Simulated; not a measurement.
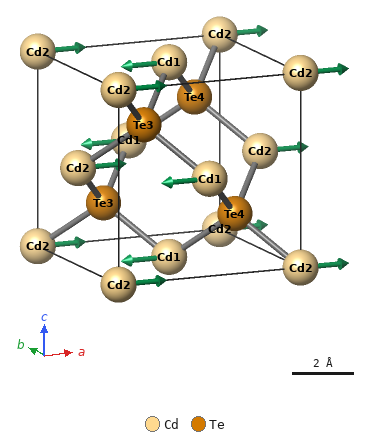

One vibrational mode of a crystal of CdTe at the zone centre of a doubled cell. Displacements are drawn as green arrows; their common scale and sign are arbitrary. A ball-and-stick model of the conventional cell (2 times the calculation's cell), seen slightly off an axis. Lengths and directions refer to the drawn axes.

Level of theory: DFT r2SCAN, scalar-relativistic, plane waves, PAW.

Input file:
```yaml
crystal:
  lattice:
    - [0.0, -3.2778966132, -3.2778966132]
    - [0.0, 3.2778966132, -3.2778966132]
    - [6.5557932264, 0.0, 0.0]
  atoms:
    - { symbol: Cd, position: [0.5, 0.5, 0.5] }
    - { symbol: Cd, position: [0.0, 0.0, 0.0] }
    - { symbol: Te, position: [0.0, 0.5, 0.25] }
    - { symbol: Te, position: [0.5, 0.0, 0.75] }
basis:
  ecutwfc: 500
kpoints:
  mp_grid: { grid: [6, 6, 4] }
hamiltonian:
  xc: r2scan
scf:
  occupations: { method: gaussian, width: 0.05 }
output:
  eigenvalues: true
phonons:
  method: fd
  supercell: [1, 1, 1]
  amplitude: 0.02
  eigenvectors: true
  dielectric: false
```

Launched with:
```bash
dft run input.yaml --threads 2 --pin off --max-ram 5120MiB --backend cpu --events-out ev --progress --plain --runs-dir out
```

Frequencies are those without the non-analytic (LO–TO) term.

What mode is this, and where does it lie in the spectrum?

This is a non-degenerate mode at 127 cm⁻¹, level 2 of 5, counted from below (the three translations aside). The Te atoms stay at rest; atoms of one kind move against one another, with no net shift of their sublattice. It changes sign from one half of the doubled cell to the other: it belongs to the zone boundary, q = (0, 1/2, 1/2) in the reciprocal vectors of the undoubled cell.

The r2SCAN phonon run behind this took 96 s on 2 threads of Arm Neoverse V2, with a peak memory of 1.1 GiB. The host was shared with other jobs. The program was a development build.
